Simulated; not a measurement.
**Run report: Al₈SiAs₈H₂Cl₂, geometry relaxation (part 5 of 5)**

Al₈SiAs₈H₂Cl₂ (slab, 21 atoms in the cell); DFT PBE+D3(BJ), scalar-relativistic, plane waves, PAW, no spin polarisation; cutoff 420 eV, 2×2×1 k-mesh, Gaussian smearing of 0.05 eV. The structure derives from an entry of the Crystallography Open Database. The input holds or restrains some coordinates. It belongs to a series of runs on one base structure; here: 1 SiH2Cl2 a cell, upright, over a bridge Al-As site.

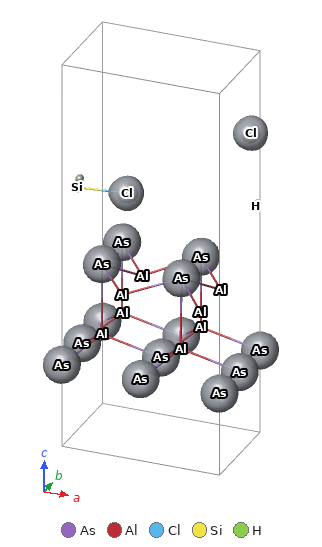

**Figure 1.** Isosurface of the valence electron density at 1.5 e/Å³ (grey), seen slightly off an axis. Sticks mark near contacts. At this value the density breaks into separate islands; it holds about 50 % of the electrons treated as valence. It is pinched off along the Si–H (1.48 Å), Si–Cl (2.06 Å), Al–As (2.44 Å) and Al–As (2.72 Å) contacts. On the grid the lowest density along these lines, outside the cores, is 0.71 e/Å³ (Si–H, 1.48 Å), 0.61 e/Å³ (Si–Cl, 2.06 Å), 0.37 e/Å³ (Al–As, 2.44 Å) and 0.22 e/Å³ (Al–As, 2.72 Å).

The run was set up as follows.

### Input file
```yaml
crystal:
  lattice:
    - [8.0103882437, 0.0, 0.0]
    - [-4.0051941218, 6.9371997132, 0.0]
    - [0.0, 0.0, 25.506984133]
  atoms:
    - { symbol: As, position: [0.5, 0.0, 0.3136395882] }
    - { symbol: As, position: [0.5, 0.5, 0.3136395882] }
    - { symbol: As, position: [0.0, 0.0, 0.3136395882] }
    - { symbol: As, position: [0.0, 0.5, 0.3136395882] }
    - { symbol: Al, position: [0.1666666667, 0.8333333333, 0.3456918615] }
    - { symbol: Al, position: [0.1666666667, 0.3333333333, 0.3456918615] }
    - { symbol: Al, position: [0.6666666667, 0.8333333333, 0.3456918615] }
    - { symbol: Al, position: [0.6666666667, 0.3333333333, 0.3456918615] }
    - { symbol: As, position: [0.6666666667, 0.8333333333, 0.4498343266] }
    - { symbol: As, position: [0.6666666667, 0.3333333333, 0.4498343266] }
    - { symbol: As, position: [0.1666666667, 0.8333333333, 0.4498343266] }
    - { symbol: As, position: [0.1666666667, 0.3333333333, 0.4498343266] }
    - { symbol: Al, position: [0.3333333333, 0.6666666667, 0.4718884047] }
    - { symbol: Al, position: [0.3333333333, 0.1666666667, 0.4718884047] }
    - { symbol: Al, position: [0.8333333333, 0.6666666667, 0.4718884047] }
    - { symbol: Al, position: [0.8333333333, 0.1666666667, 0.4718884047] }
    - { symbol: Cl, position: [0.25, 0.25, 0.703166237] }
    - { symbol: Si, position: [0.0772887303, 0.1837707862, 0.636141457] }
    - { symbol: Cl, position: [0.25, 0.25, 0.569116677] }
    - { symbol: H, position: [-0.0670809818, -0.0228367594, 0.636141457] }
    - { symbol: H, position: [-0.0209156882, 0.2973522637, 0.636141457] }
basis:
  ecutwfc: 420
kpoints:
  mp_grid: { grid: [2, 2, 1] }
hamiltonian:
  xc: pbe
  dispersion: d3bj
scf:
  occupations: { method: gaussian, width: 0.05 }
output:
  forces: true
  eigenvalues: true
  write_density: true
  write_potential: true
  elf: true
  volumetric_format: npy
relax:
  adjacent_minimum: "off"
  f_tol: 0.04
  max_steps: 100
  constraints: [{ sites: [0, 1, 2, 3, 4, 5, 6, 7] }]
efield:
  axis: 3
  dipole_correction: true
  ramp_width: 0.04
```

Run as:
```bash
dft run input.yaml --threads 4 --pin off --max-ram 10240MiB --backend cpu --events-out ev --progress --plain --runs-dir out
```

### Key numbers

| quantity | value |
| --- | --- |
| outcome | converged under the restraints of the input |
| electrons treated | 164 |
| free energy | −45984.4343 eV |
| work function, top face | 5.33 eV |
| work function, bottom face | 5.49 eV |
| Fermi energy | −1.785 eV |
| gap on the k-point mesh | 0.59 eV |
| final volume | 1417.41 Å³ |
| work function (upper face) | 5.33 eV |
| largest force (length of the vector) at the end, held atoms and coordinates included | 0.128 eV/Å |
| hardware | 4 threads of Arm Neoverse V2, 24 GiB of memory available, shared host |
| wall time | 6.4 min (CPU time 25 min) |
| peak memory | 3.1 GiB |

### Notes

Warnings of the run: the exchange-correlation potential is rough where the density is thin.
